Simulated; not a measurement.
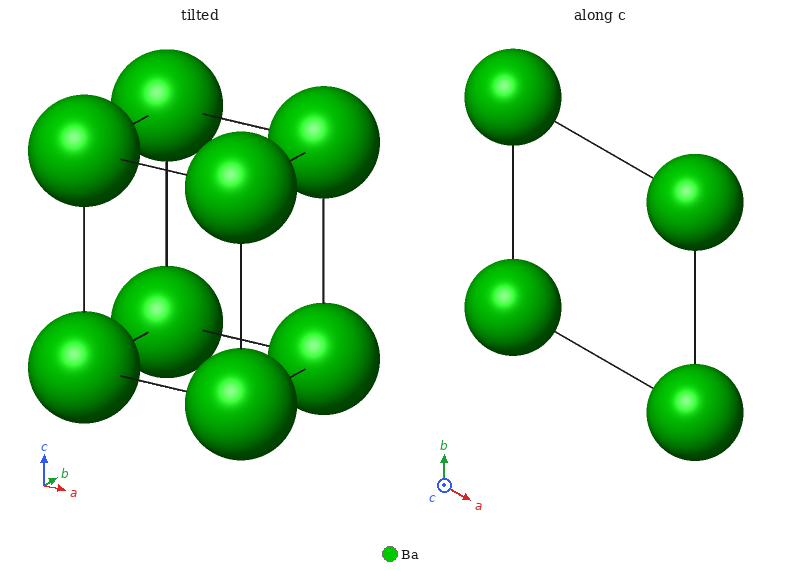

An orthographic spheres-only view of the structure, slightly off an axis and along the c axis. The edges of the conventional unit cell are marked. Cell: a = 4.312 Å, b = 4.312 Å, c = 3.913 Å, α = 90.00°, β = 90.00°, γ = 120.00°.

Describe the crystal.

The element is barium. The structure has P6/mmm (No. 191) symmetry and a primitive hexagonal lattice. This arrangement goes by the name simple hexagonal. The cell holds one atom. About every Ba there are eight Ba at about 3.9 to 4.3 Å.

It derives from a structure listed in the Materials Project. Earlier steps of the study may have refined or changed the cell and positions. It was the input of a calculation with the program.

Cost: the LDA+D3(BJ) single point behind this needed 20 s of wall time on one thread (processor not recorded). The program was a development build.
